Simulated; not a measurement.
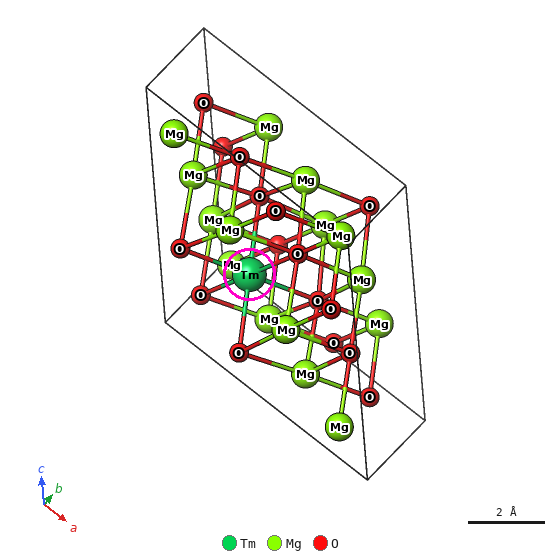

Drawn in the ball-and-stick manner and seen slightly off an axis. The supercell is drawn as a box. The host is MgO, in a cell of 32 sites, and the cell is neutral. A ring marks the defect's site.

> What kind of defect was put in?

Thulium on a magnesium site (a substitutional impurity). It is bonded to six O in an octahedral arrangement at about 2.3 Å.

The atoms were relaxed in the host's cell with DFT PBE+U, scalar-relativistic, plane waves, PAW.

The PBE+U relaxation behind this (32 atoms in its input) took 38 s (wall time) on 8 threads of Arm Neoverse V1, with a peak memory of 2.1 GiB. The machine was shared, so the time is rough. The program was a development build.
